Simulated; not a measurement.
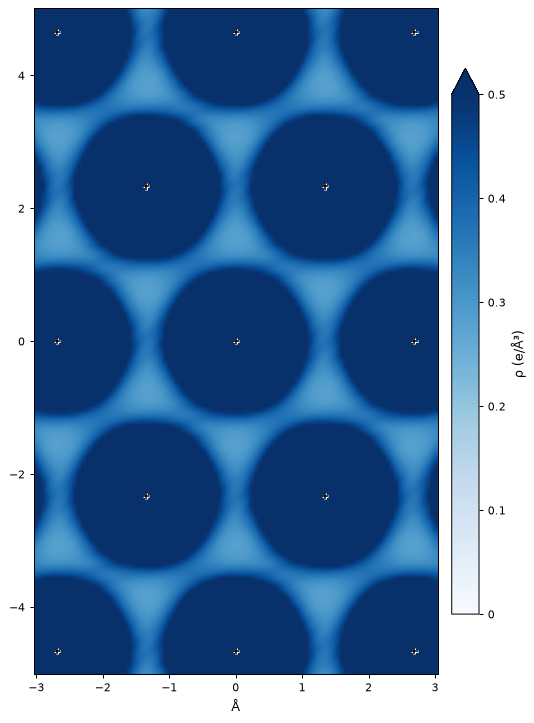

The valence pseudo-density on a plane through atoms (crosses mark nuclei in the plane).

The calculation used DFT PBE, scalar-relativistic, plane waves, PAW.

Candidates:
A. Rh, a = 5.38 Å, b = 5.38 Å, c = 5.38 Å, α = 60.00°, β = 60.00°, γ = 60.00°. Space group Fm-3m; computed pressure about 6 GPa in this cell; computed without spin polarisation.
B. CdTe, a = 11.15 Å, b = 11.15 Å, c = 11.15 Å, α = 77.96°, β = 77.96°, γ = 77.96°. Space group P6₃mc; a structure from a database of computed crystals, not necessarily the ambient phase.
C. PtSe$_{2}$, a = 3.72 Å, b = 3.72 Å, c = 5.06 Å, α = 90.00°, β = 90.00°, γ = 120.00°. Space group P-3m1; not relaxed (largest force 0.6 eV/Å); computed pressure about 7 GPa in this cell.

> Which system is this?

Candidate A: Rh on the (010) plane of the calculation cell, which holds Rh. Rh–Rh (2.69 Å): the density is about 0.37 e/Å³ at the midpoint.

Time and hardware: 3 timed runs behind this (PBE single point; inputs of 3 to 36 atoms) needed 5.3 to 63 s of wall time each, on 1 to 4 threads of AMD EPYC 9R45 (Zen 5) or Arm Neoverse V2. The hosts were shared, so the times are rough. The program was a development build.
